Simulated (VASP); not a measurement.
## Run report: NiO2, optical-spectrum calculation (part 2 of 4)

Continued. System: NiO2 (P-3m1, 3 atoms in the cell). Method: Kohn-Sham DFT of a periodic cell, PBE, VASP PAW PBE potentials, recommended, spin-polarised (VASP 6.6.1); cutoff 520 eV, 11×11×6 k-mesh, Gaussian smearing of 0.02 eV, collinear spins. The structure derives from a Materials Project entry.

Geometry of the input (Å; fractional positions):
```
2.7988  0.0000  0.0000
-1.3994  2.4238  0.0000
0.0000  0.0000  4.6183
Ni 0.0000  0.0000  0.5000
O  0.3333  0.6667  0.2940
O  0.6667  0.3333  0.7060
```

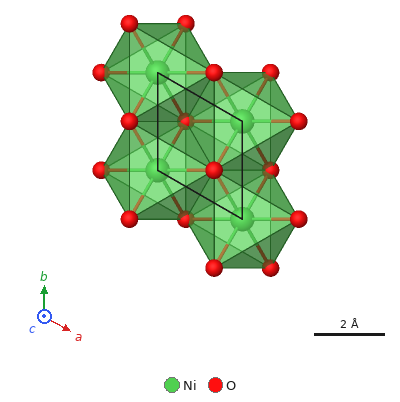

*The input geometry (polyhedral view of the cell of the calculation, along the c axis; polyhedra are completed across the faces of the cell).*

### Parts of OUTCAR, continued
```
 k-point     3 :       0.1818    0.0000    0.0000
  band No.  band energies     occupation
      1     -16.4388      1.00000
      2     -14.4752      1.00000
      3      -2.8235      1.00000
      4      -2.5520      1.00000
      5      -2.4612      1.00000
      6      -0.6349      1.00000
      7      -0.0133      1.00000
      8       1.2764      1.00000
      9       1.9388      1.00000
     10       2.2405      1.00000
     11       2.3080      1.00000
     12       4.1346      0.00000
     13       4.7342      0.00000
     14      11.8390      0.00000
     15      15.3538      0.00000
     16      17.7059      0.00000
     17      19.9957      0.00000
     18      22.9473      0.00000
     19      23.3970      0.00000
     20      25.4452      0.00000
     21      27.5441      0.00000
     22      28.3448      0.00000
     23      29.0949      0.00000

 k-point     4 :       0.2727    0.0000    0.0000
  band No.  band energies     occupation
      1     -15.9972      1.00000
      2     -14.5234      1.00000
      3      -2.8950      1.00000
      4      -2.2366      1.00000
      5      -2.1076      1.00000
      6      -1.5294      1.00000
      7      -0.2644      1.00000
      8       1.1452      1.00000
      9       1.7999      1.00000
     10       1.8891      1.00000
     11       2.1820      1.00000
     12       3.9468      0.00000
     13       4.7120      0.00000
     14      13.0495      0.00000
     15      16.4215      0.00000
     16      17.7131      0.00000
     17      18.6768      0.00000
     18      21.4558      0.00000
     19      23.1842      0.00000
     20      23.7957      0.00000
     21      27.1629      0.00000
     22      28.9151      0.00000
     23      29.8932      0.00000

 k-point     5 :       0.3636    0.0000    0.0000
  band No.  band energies     occupation
      1     -15.5117      1.00000
      2     -14.6149      1.00000
      3      -3.2722      1.00000
      4      -2.0875      1.00000
      5      -2.0771      1.00000
      6      -1.3247      1.00000
      7      -0.2607      1.00000
      8       0.8303      1.00000
      9       1.4045      1.00000
     10       1.4169      1.00000
     11       1.9077      1.00000
     12       4.0996      0.00000
     13       4.7735      0.00000
     14      14.2089      0.00000
     15      16.5957      0.00000
     16      17.5440      0.00000
     17      18.5054      0.00000
     18      20.4683      0.00000
     19      21.7165      0.00000
     20      23.6936      0.00000
     21      27.2472      0.00000
     22      29.4485      0.00000
     23      30.3938      0.00000

 [... the levels of 18 k-points are left out ...]

 k-point    24 :       0.3636    0.0000    0.1667
  band No.  band energies     occupation
      1     -15.5034      1.00000
      2     -14.6214      1.00000
      3      -3.3322      1.00000
      4      -2.2049      1.00000
      5      -2.0930      1.00000
      6      -1.2036      1.00000
      7      -0.2347      1.00000
      8       0.9487      1.00000
      9       1.3847      1.00000
     10       1.4281      1.00000
     11       2.0512      1.00000
     12       3.9054      0.00000
     13       4.7410      0.00000
     14      14.5356      0.00000
     15      16.2035      0.00000
     16      17.3466      0.00000
     17      18.6351      0.00000
     18      21.0586      0.00000
     19      21.2520      0.00000
     20      23.7772      0.00000
     21      27.0605      0.00000
     22      28.2726      0.00000
     23      31.6166      0.00000

 [... further k-points ...]

 [bands above 23 left out]

------------------------ aborting loop because EDIFF is reached ----------------------------------------

  FORCE on cell =-STRESS in cart. coord.  units (eV):
  Direction    XX          YY          ZZ          XY          YZ          ZX
  --------------------------------------------------------------------------------------
  -------------------------------------------------------------------------------------
  Total        0.8935134      0.8935134      0.3682704      0.0000000     -0.0000000      0.0000000
  in kB       45.6944352     45.6944352     18.8334143      0.0000000     -0.0000000      0.0000000
  external PRESSURE =      36.7407615 kB  Pullay stress =       0.0000000 kB

 VOLUME and BASIS-vectors are now :
 -----------------------------------------------------------------------------
  energy-cutoff  :      520.00
  volume of cell :       31.33
      direct lattice vectors                 reciprocal lattice vectors
     2.798781865  0.000000000  0.000000000     0.357298299  0.206286269  0.000000000
    -1.399390933  2.423816195  0.000000000     0.000000000  0.412572538  0.000000000
     0.000000000  0.000000000  4.618273000     0.000000000  0.000000000  0.216531158

 POSITION                                       TOTAL-FORCE (eV/Angst)
 -----------------------------------------------------------------------------------
      0.00000      0.00000      2.30914         0.000000      0.000000      0.000000
     -0.00000      1.61588      1.35759        -0.000000     -0.000000     -0.031479
      1.39939      0.80794      3.26068         0.000000      0.000000      0.031479
 -----------------------------------------------------------------------------------
    total drift:                               -0.000000      0.000000      0.000000

  FREE ENERGIE OF THE ION-ELECTRON SYSTEM (eV)
  ---------------------------------------------------
  free  energy   TOTEN  =       -17.4485073796 eV

  energy  without entropy=      -17.4485073796  energy(sigma->0) =      -17.44850738

 electrical conductivity sigma (Mega S m-1) (frequency dependency in vasprun.xml)
  --------------------------------------------------------------------------------------
       0.000       0.000       0.000
       0.000       0.000       0.000
       0.000       0.000       0.000

  frequency dependent IMAGINARY DIELECTRIC FUNCTION (independent particle, no local field effects) density-density
     E(ev)      X         Y         Z        XY        YZ        ZX
  --------------------------------------------------------------------------------------------------------------
     0.00000     0.00000     0.00000     0.00000     0.00000     0.00000     0.00000
     0.94380     0.96079     0.96079     0.70385    -0.00000    -0.00000     0.00000
     1.88759    22.67294    22.67294     5.73354    -0.00000    -0.00000    -0.00000
     2.83139    22.45229    22.45229     9.80885     0.00000     0.00000    -0.00000
     3.77519     8.30951     8.30951     1.77329    -0.00000     0.00000     0.00000
     4.71898     4.10994     4.10994     7.91171     0.00000     0.00000     0.00000
     5.66278     2.55612     2.55612     2.86261    -0.00000     0.00000     0.00000
     6.60657     1.82026     1.82026     3.56790    -0.00000    -0.00000     0.00000
     7.55037     0.62978     0.62978     1.67105     0.00000    -0.00000     0.00000
     8.49417     0.17246     0.17246     0.40538    -0.00000    -0.00000     0.00000
     9.43796     0.57275     0.57275     0.87938    -0.00000     0.00000     0.00000
    10.38176     0.46954     0.46954     0.49713    -0.00000    -0.00000     0.00000
    11.32556     0.46463     0.46463     0.47608     0.00000     0.00000     0.00000
    12.26935     0.73225     0.73225     0.50296     0.00000    -0.00000     0.00000
    13.21315     1.01518     1.01518     0.58069     0.00000     0.00000     0.00000
    14.15695     0.95417     0.95417     0.84991     0.00000    -0.00000     0.00000
    15.10074     1.28314     1.28314     1.85770    -0.00000    -0.00000     0.00000
    16.04454     1.93699     1.93699     1.89872    -0.00000    -0.00000    -0.00000
    16.98834     2.83536     2.83536     1.53719     0.00000     0.00000    -0.00000
    17.93213     2.10860     2.10860     1.53505    -0.00000     0.00000     0.00000
    18.87593     1.95763     1.95763     2.29621     0.00000     0.00000     0.00000
    19.81972     1.83843     1.83843     2.07823    -0.00000     0.00000     0.00000
    20.76352     1.70253     1.70253     1.80021    -0.00000     0.00000    -0.00000
    21.70732     1.26798     1.26798     1.15903    -0.00000     0.00000    -0.00000
    22.65111     1.34137     1.34137     1.00060     0.00000    -0.00000     0.00000
    23.59491     0.66628     0.66628     0.82980     0.00000     0.00000     0.00000
    24.53871     0.89540     0.89540     1.04766    -0.00000     0.00000     0.00000
    25.48250     0.76296     0.76296     0.85326    -0.00000    -0.00000     0.00000
    26.42630     0.62875     0.62875     0.75139     0.00000     0.00000    -0.00000
    27.37010     0.49349     0.49349     0.67819     0.00000    -0.00000    -0.00000
    28.31389     0.53229     0.53229     0.46133     0.00000     0.00000     0.00000
    29.25769     0.47194     0.47194     0.48213    -0.00000     0.00000    -0.00000
    30.20148     0.45761     0.45761     0.60271    -0.00000     0.00000     0.00000
    31.14528     0.48863     0.48863     0.57530    -0.00000    -0.00000    -0.00000
    32.08908     0.47637     0.47637     0.61317    -0.00000    -0.00000    -0.00000
    33.03287     0.39933     0.39933     0.53685     0.00000     0.00000    -0.00000
    33.97667     0.48942     0.48942     0.53213    -0.00000    -0.00000    -0.00000
    34.92047     0.39234     0.39234     0.42955     0.00000    -0.00000     0.00000
    35.86426     0.35627     0.35627     0.55734     0.00000     0.00000     0.00000
    36.80806     0.38727     0.38727     0.44844    -0.00000     0.00000    -0.00000
    37.75186     0.27134     0.27134     0.42418     0.00000     0.00000    -0.00000
    38.69565     0.30007     0.30007     0.40721    -0.00000    -0.00000    -0.00000
    39.63945     0.38857     0.38857     0.42574     0.00000    -0.00000     0.00000
    40.58325     0.41608     0.41608     0.35196    -0.00000     0.00000    -0.00000
    41.52704     0.39761     0.39761     0.27428    -0.00000     0.00000     0.00000
    42.47084     0.32419     0.32419     0.33470    -0.00000    -0.00000     0.00000
    43.41463     0.27616     0.27616     0.29789     0.00000     0.00000     0.00000
    44.35843     0.24174     0.24174     0.28329    -0.00000    -0.00000     0.00000
    45.30223     0.24098     0.24098     0.26996    -0.00000     0.00000    -0.00000
    46.24602     0.22650     0.22650     0.25051     0.00000    -0.00000     0.00000
    47.18982     0.21012     0.21012     0.22604     0.00000    -0.00000     0.00000
    48.13362     0.18394     0.18394     0.19033    -0.00000     0.00000    -0.00000
    49.07741     0.22979     0.22979     0.20452    -0.00000     0.00000     0.00000
    50.02121     0.18872     0.18872     0.19901    -0.00000    -0.00000    -0.00000
    50.96501     0.18852     0.18852     0.21464     0.00000     0.00000     0.00000
    51.90880     0.18130     0.18130     0.20984     0.00000    -0.00000    -0.00000
    52.85260     0.18016     0.18016     0.20270     0.00000     0.00000    -0.00000
    53.79639     0.16212     0.16212     0.14893     0.00000    -0.00000    -0.00000
    54.74019     0.12453     0.12453     0.14095     0.00000    -0.00000    -0.00000
    55.68399     0.09369     0.09369     0.07613     0.00000    -0.00000     0.00000
    56.62778     0.08518     0.08518     0.06734    -0.00000     0.00000    -0.00000
    57.57158     0.06093     0.06093     0.06841     0.00000     0.00000     0.00000
    58.51538     0.04813     0.04813     0.03819    -0.00000     0.00000    -0.00000
    59.45917     0.03219     0.03219     0.03019     0.00000    -0.00000    -0.00000
    60.40297     0.03151     0.03151     0.03833    -0.00000    -0.00000    -0.00000
    61.34677     0.01322     0.01322     0.01513    -0.00000    -0.00000    -0.00000
    62.29056     0.01734     0.01734     0.01860     0.00000    -0.00000     0.00000
    63.23436     0.02575     0.02575     0.01556    -0.00000    -0.00000    -0.00000
    64.17816     0.01459     0.01459     0.02045     0.00000    -0.00000    -0.00000
    65.12195     0.01032     0.01032     0.01796    -0.00000    -0.00000    -0.00000
    66.06575     0.00904     0.00904     0.01194     0.00000     0.00000    -0.00000
    67.00954     0.01139     0.01139     0.00737     0.00000     0.00000    -0.00000
    67.95334     0.01213     0.01213     0.01307     0.00000    -0.00000    -0.00000
    68.89714     0.01217     0.01217     0.01562    -0.00000    -0.00000     0.00000
    69.84093     0.01436     0.01436     0.01289     0.00000     0.00000     0.00000
    70.78473     0.00996     0.00996     0.00750    -0.00000     0.00000     0.00000
    71.72853     0.00279     0.00279     0.00350    -0.00000    -0.00000    -0.00000
    72.67232     0.00130     0.00130     0.00393    -0.00000     0.00000    -0.00000
    73.61612     0.00070     0.00070     0.00091    -0.00000     0.00000    -0.00000
    74.55992     0.00060     0.00060     0.00067    -0.00000     0.00000    -0.00000
    75.50371     0.00051     0.00051     0.00053    -0.00000     0.00000     0.00000
    76.44751     0.00047     0.00047     0.00049    -0.00000     0.00000     0.00000
    77.39130     0.00044     0.00044     0.00046    -0.00000     0.00000     0.00000
    78.33510     0.00041     0.00041     0.00042    -0.00000     0.00000     0.00000
    79.27890     0.00039     0.00039     0.00039    -0.00000     0.00000     0.00000
    80.22269     0.00036     0.00036     0.00037    -0.00000     0.00000     0.00000
    81.16649     0.00034     0.00034     0.00035    -0.00000     0.00000     0.00000
    82.11029     0.00033     0.00033     0.00033    -0.00000     0.00000     0.00000
    83.05408     0.00031     0.00031     0.00032    -0.00000     0.00000     0.00000
    83.99788     0.00030     0.00030     0.00030    -0.00000     0.00000     0.00000
    84.94168     0.00028     0.00028     0.00029    -0.00000     0.00000     0.00000
    85.88547     0.00027     0.00027     0.00027    -0.00000     0.00000     0.00000
    86.82927     0.00026     0.00026     0.00026    -0.00000     0.00000     0.00000
    87.77307     0.00025     0.00025     0.00025    -0.00000     0.00000     0.00000
    88.71686     0.00024     0.00024     0.00024    -0.00000     0.00000     0.00000
    89.66066     0.00023     0.00023     0.00023    -0.00000     0.00000     0.00000
    90.60445     0.00022     0.00022     0.00022    -0.00000     0.00000     0.00000
    91.54825     0.00021     0.00021     0.00021    -0.00000     0.00000     0.00000
    92.49205     0.00020     0.00020     0.00020    -0.00000     0.00000     0.00000
    93.43584     0.00019     0.00019     0.00020    -0.00000     0.00000     0.00000

  frequency dependent      REAL DIELECTRIC FUNCTION (independent particle, no local field effects) density-density
     E(ev)        X           Y           Z          XY          YZ          ZX
  --------------------------------------------------------------------------------------------------------------
     0.00000    16.81316    16.81316     8.69529     0.00000     0.00000     0.00000
     0.94380    20.11094    20.11094    10.54738     0.00000     0.00000     0.00000
     1.88759    24.70133    24.70133     7.25389     0.00000     0.00000    -0.00000
     2.83139    -5.53705    -5.53705     3.35135    -0.00000    -0.00000    -0.00000
     3.77519    -1.58533    -1.58533     2.85206    -0.00000    -0.00000     0.00000
     4.71898    -2.92745    -2.92745    10.71010    -0.00000     0.00000    -0.00000
     5.66278    -2.49427    -2.49427    -1.29943     0.00000    -0.00000     0.00000
     6.60657    -1.13183    -1.13183     1.30516    -0.00000    -0.00000     0.00000
     7.55037    -1.32182    -1.32182    -1.52739     0.00000     0.00000    -0.00000
     8.49417     0.22988     0.22988     0.34005     0.00000    -0.00000     0.00000
     9.43796     0.63592     0.63592     0.84797    -0.00000     0.00000    -0.00000
    10.38176     1.08915     1.08915     1.17536     0.00000    -0.00000    -0.00000
    11.32556     1.40786     1.40786     1.34837     0.00000    -0.00000    -0.00000
    12.26935     1.63374     1.63374     1.66397     0.00000     0.00000    -0.00000
    13.21315     1.75496     1.75496     1.81270     0.00000     0.00000     0.00000
    14.15695     1.92910     1.92910     2.40231    -0.00000    -0.00000     0.00000
    15.10074     2.07096     2.07096     2.26088     0.00000     0.00000    -0.00000
    16.04454     2.15180     2.15180     1.72630     0.00000     0.00000    -0.00000
    16.98834     1.62319     1.62319     1.56631    -0.00000     0.00000     0.00000
    17.93213     1.01602     1.01602     1.93661     0.00000    -0.00000    -0.00000
    18.87593     0.73494     0.73494     0.85727     0.00000     0.00000    -0.00000
    19.81972     0.49441     0.49441     0.63971     0.00000    -0.00000     0.00000
    20.76352     0.00143     0.00143     0.19056    -0.00000    -0.00000    -0.00000
    21.70732     0.36857     0.36857    -0.01770    -0.00000     0.00000    -0.00000
    22.65111    -0.07189    -0.07189     0.05209    -0.00000    -0.00000    -0.00000
    23.59491     0.12936     0.12936     0.45231    -0.00000    -0.00000     0.00000
    24.53871     0.35878     0.35878     0.39591    -0.00000    -0.00000     0.00000
    25.48250     0.19928     0.19928     0.48950     0.00000    -0.00000     0.00000
    26.42630     0.31366     0.31366     0.50971     0.00000    -0.00000    -0.00000
    27.37010     0.44561     0.44561     0.32362     0.00000    -0.00000     0.00000
    28.31389     0.52520     0.52520     0.59530    -0.00000    -0.00000     0.00000
    29.25769     0.47952     0.47952     0.73325    -0.00000    -0.00000    -0.00000
    30.20148     0.62246     0.62246     0.75530    -0.00000    -0.00000     0.00000
    31.14528     0.65394     0.65394     0.59532    -0.00000    -0.00000     0.00000
    32.08908     0.57962     0.57962     0.73217     0.00000    -0.00000    -0.00000
    33.03287     0.59935     0.59935     0.58358    -0.00000     0.00000     0.00000
    33.97667     0.63403     0.63403     0.63448    -0.00000    -0.00000     0.00000
    34.92047     0.62958     0.62958     0.69631     0.00000    -0.00000    -0.00000
    35.86426     0.65007     0.65007     0.62432    -0.00000     0.00000    -0.00000
    36.80806     0.63385     0.63385     0.59803    -0.00000     0.00000    -0.00000
    37.75186     0.63746     0.63746     0.62098    -0.00000    -0.00000    -0.00000
    38.69565     0.69894     0.69894     0.61377     0.00000     0.00000    -0.00000
    39.63945     0.75507     0.75507     0.61142    -0.00000     0.00000     0.00000
    40.58325     0.68062     0.68062     0.59322    -0.00000    -0.00000    -0.00000
    41.52704     0.67111     0.67111     0.60433    -0.00000     0.00000    -0.00000
    42.47084     0.56783     0.56783     0.62366     0.00000     0.00000     0.00000
    43.41463     0.60557     0.60557     0.62340     0.00000    -0.00000     0.00000
    44.35843     0.63254     0.63254     0.64602     0.00000    -0.00000     0.00000
    45.30223     0.63733     0.63733     0.63638     0.00000    -0.00000    -0.00000
    46.24602     0.65566     0.65566     0.62700     0.00000    -0.00000    -0.00000
    47.18982     0.63566     0.63566     0.64500    -0.00000     0.00000     0.00000
```

Command: `mpirun -np 1 vasp_std > vasp.out`.
